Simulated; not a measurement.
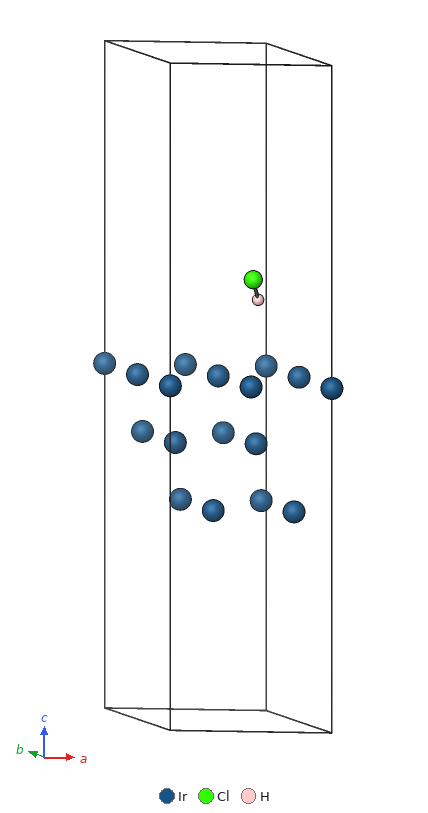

Drawn in the ball-and-stick manner and seen slightly off an axis. The simulation cell is drawn as a box. Cell: a = 5.474 Å, b = 5.474 Å, c = 22.737 Å, α = 90.00°, β = 90.00°, γ = 120.00°.

- The structure is one of HIr12Cl.
- It has 14 atoms to the cell (1 H, 12 Ir, 1 Cl).
- The coordination shell of Cl holds one H at about 1.3 Å. The coordination shell of H holds one Cl at about 1.3 Å. Not all metal-metal contacts are counted.
- The bonds build separate HCl groups; Ir atoms get no bond from the drawing's distance rule.

It goes back to a structure as deposited in the Crystallography Open Database, from which, or from its relaxed cell, a slab was cut and an adsorbate added. The atoms were relaxed in a fixed cell with DFT PBE, scalar-relativistic, plane waves, PAW, but for four held in place.

Cost: the PBE relaxation behind this (14 atoms in its input) took 1.7 min on 4 threads of AMD EPYC 9R45 (Zen 5), with a peak memory of 2 GiB. The host was shared, and the program was a development build.
